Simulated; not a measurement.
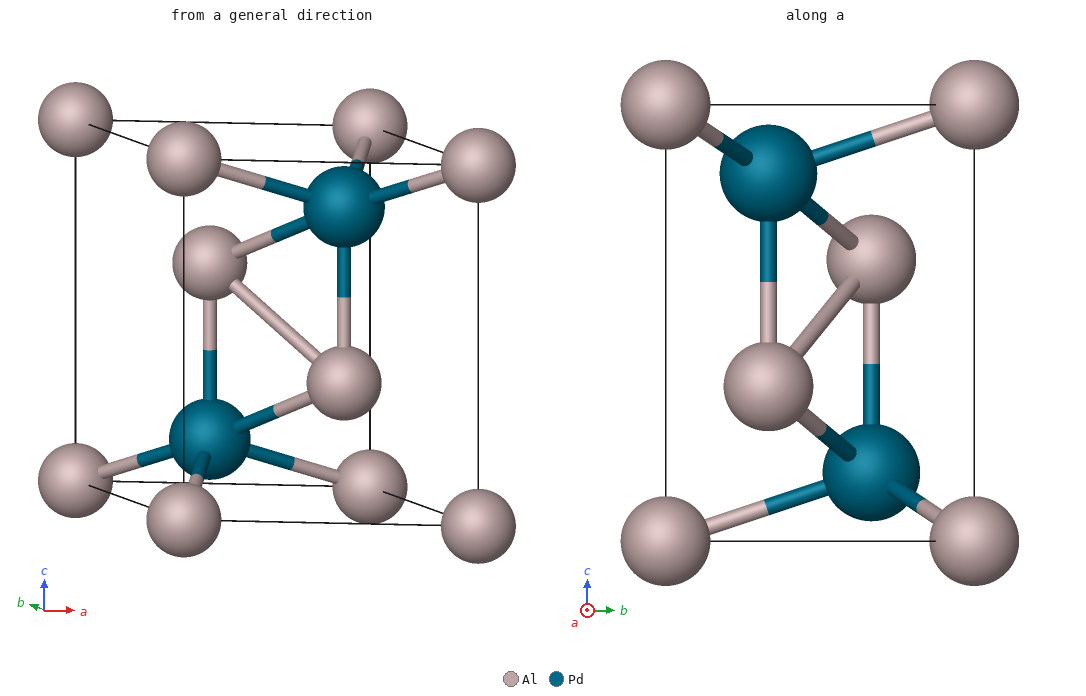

A ball-and-stick rendering, viewed from a general direction and along the a axis. Thin lines show the conventional unit cell, with boundary atoms drawn in all their periodic places.

**Work out the formula from the picture.**

Al₃Pd₂. The cell holds 3 Al, 2 Pd, counting shared atoms by their share.

**Which Bravais lattice does it have?**

Primitive hexagonal lattice; the crystal system is trigonal.

**Identify the space group.**

P-3m1 (No. 164), with Al on 1a, Al on 2d and Pd on 2d.

The structure comes from a structure listed in the Materials Project, with elements exchanged, so it need not be a known form of the compound. A relaxation with the program, DFT PBE, scalar-relativistic, plane waves, PAW gave the geometry drawn.

The PBE cell relaxation behind this (5 atoms in its input) took 34 s of wall time on one thread of Intel Xeon 6975P-C (Granite Rapids), with a peak memory of 0.57 GiB. The host was shared, so the time is rough. The program was a development build.
